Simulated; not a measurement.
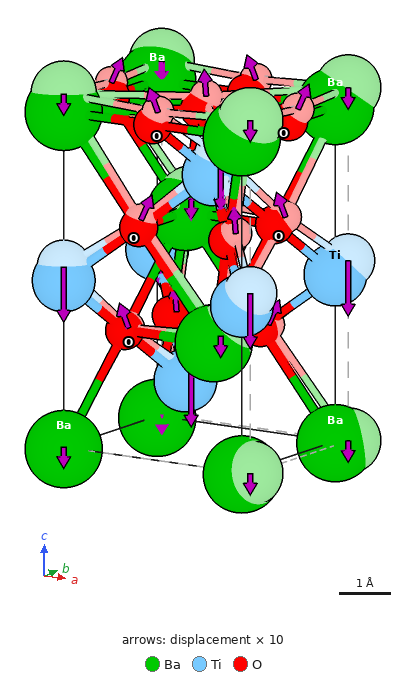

Solid BaTiO₃ (set up in R3m), drawn pale, and a changed version of it, drawn solid. The purple arrows show how the atoms are displaced (without the part that the change of the cell carries along), magnified 10 times. Style: ball-and-stick. Shown: the conventional cell (3 times the calculation's cell), slightly off an axis. Lengths and directions refer to the drawn axes.

All numbers below come from DFT PBE+U, scalar-relativistic, plane waves, PAW. Settings: plane-wave cutoff 420 eV; k-point mesh 6 × 6 × 6; occupations gaussian; smearing width 0.02 eV; U Ti 4.0 eV; no spin polarisation.

Question: What was done to the structure, and with what result?

Answer: Equal strain along all axes, −4.5 %, is applied. The cell is then held and the atoms relaxed. The volume changes by −12.9 %, with a = b 5.721 → 5.464 Å (−4.5 %), c 7.039 → 6.722 Å (−4.5 %). The largest move relative to the cell is that of the Ti atom, 0.11 Å along −c. By element the largest moves are Ti 0.11 Å, O 0.06 Å, Ba 0.05 Å. Near-neighbour distances before and after: O–Ti 2.153 → 1.936 Å, Ba–O 2.942 → 2.741 Å, Ba–O 2.863 → 2.732 Å, Ba–O 2.799 → 2.739 Å. The space group (tolerance 0.01 Å) goes from R3m (No. 160) to R-3m (No. 166). It costs 111 meV per atom. The pressure goes from 0.0 to 25.7 GPa. The principal stresses (compression positive) are 24.8 GPa along c and 26.1 GPa across it. The gap on the k-mesh goes from 2.64 to 2.51 eV.

Wall time of the runs with 5 atoms in the input, where recorded: PBE+U single point, 9.6 s; PBE+U relaxation, 16 s. They ran on one thread of Arm Neoverse V1. Launch command: `dft run input.yaml --threads 1 --pin off --max-ram 2560MiB --backend cpu --events-out ev --progress --plain --runs-dir out`. Each time covers all that its run computed. The hosts were shared, so the times are rough. The program was a development build.
